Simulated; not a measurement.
System: AlGaN2.

The calculation's input:

```
crystal:
  lattice:
    - [3.1408770487, 0.0, 0.0]
    - [0.0, 3.1408770487, 0.0]
    - [0.0, 0.0, 4.42383794]
  atoms:
    - { symbol: Al, position: [0.5422119425, 0.5422119425, 0.5] }
    - { symbol: Ga, position: [-0.0230479507, -0.0230479507, 0.0] }
    - { symbol: "N", position: [0.4976318136, 0.0357821304, 0.73826481] }
    - { symbol: "N", position: [0.0357821304, 0.4976318136, 0.26173519] }
basis:
  ecutwfc: 500
kpoints:
  mp_grid: { grid: [8, 8, 6] }
hamiltonian:
  xc: r2scan
scf:
  occupations: { method: gaussian, width: 0.05 }
output:
  forces: true
  stress: true
  eigenvalues: true
  write_density: true
  write_potential: true
  elf: true
  volumetric_format: npy
```

Command:

```sh
dft run input.yaml --threads 2 --pin off --max-ram 5120MiB --backend cpu --events-out ev --progress --plain --runs-dir out
```

Below, planes, directions and counts refer to the conventional cell (a = 4.44 Å, b = 4.44 Å, c = 4.42 Å, α = 90.00°, β = 90.00°, γ = 90.00°).

Space group C2; a cell that goes back to a database of computed crystals (as listed there, or changed since), not necessarily the ambient phase; not relaxed (largest force 1.7 eV/Å).

Level of theory: DFT r2SCAN, scalar-relativistic, plane waves, PAW.

What can the converged valence pseudo-density and electron localisation function tell about the bonding?

Al–N (1.88 Å): the density is about 0.72 e/Å³ at the midpoint; the ELF peaks at about 0.90 between the atoms; a shared but strongly polarised pair.
Ga–N (1.91 Å): ρ is about 0.8 e/Å³ halfway; the ELF peaks at about 0.85 in the valence shell of N, 0.7 Å from its nucleus, and is about 0.50 at the midpoint.
Ga–N (2.01 Å): ρ at the midpoint is about 0.65 e/Å³; the ELF peaks at about 0.85 in the valence shell of N, 0.7 Å from its nucleus, and is about 0.45 at the midpoint.

Metal or insulator at this level of theory?

It is gapped, with a Kohn–Sham gap of 3.2 eV at the computed k-points (the band edges may lie off the mesh, which would make the gap smaller).

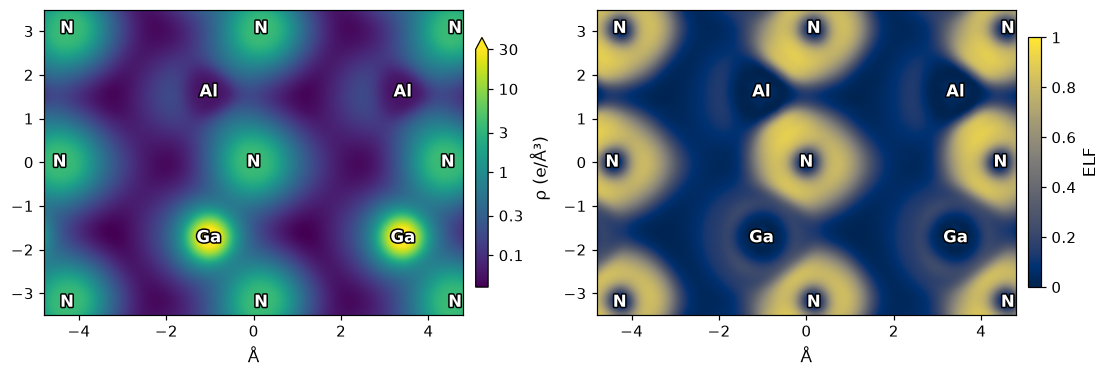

Computed valence pseudo-density and electron localisation function on the (011) plane of the conventional cell, in this order. 

In a PAW calculation such maps are meaningful between the atoms, not at the nuclei.

The r2SCAN single point behind this (4 atoms in its input) needed 5.7 s on 2 threads of Intel Xeon 6975P-C (Granite Rapids), with a peak memory of 0.54 GiB. The host was shared, so the time is rough. The program was a development build.
